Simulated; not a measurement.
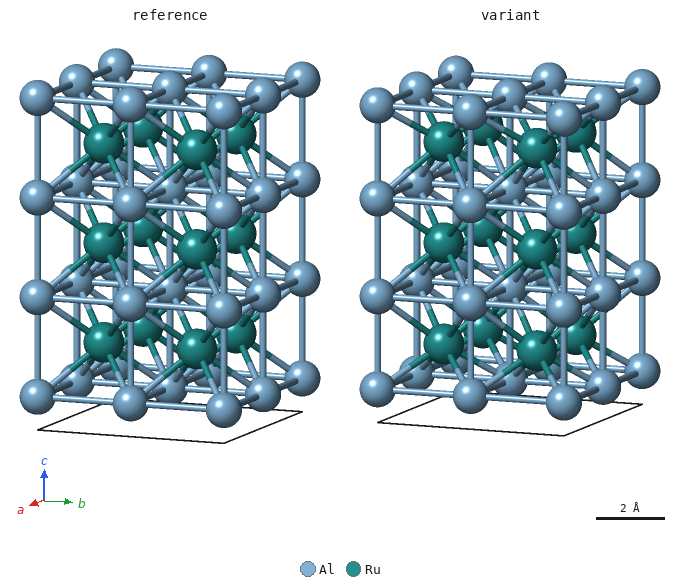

Left: a (1 0 0) slab of AlRu as cut from the relaxed bulk. Right: the same structure after one change, at the same scale. Style: ball-and-stick. Shown: the 2 × 2 repeat of the cell, outlined in the plane, without the vacuum, slightly off an axis.

All numbers below come from DFT r2SCAN, scalar-relativistic, plane waves, PAW. Set-up: plane-wave cutoff 500 eV; occupations gaussian; smearing width 0.1 eV; no spin polarisation. The k-mesh is chosen for each cell (12×12×12, 12×12×1).

The atoms of the slab are relaxed at the bulk's in-plane cell.

**And its effect?**

The slab isn't stoichiometric; relaxing it gains 0.468 J/m². The top spacing, between the Al and Ru planes, goes from 1.49 to 1.22 Å (−18.1 %), the bottom one (Al to Ru) from 1.49 to 1.22 Å (−18.1 %). The work function of the top face goes from 3.21 to 3.18 eV. The cell doesn't change. The largest moves relative to the structure's centre, 0.22 Å, are those of Al atoms. By element the largest moves are Al 0.22 Å, Ru 0.05 Å. Some distances before and after: Al–Al 2.983 → 2.786 to 2.983 Å, Al–Ru 2.583 → 2.437 to 2.627 Å.

Wall time of the runs, where recorded: r2SCAN single point (2 runs, 2 to 7 atoms), 9.7 s to 2.1 min each; r2SCAN relaxation (7 atoms), 7.5 min. They ran on one thread of Intel Xeon at 2.5 GHz (Skylake/Cascade Lake). This isn't a like-for-like benchmark. The hosts were shared, and the program was a development build.
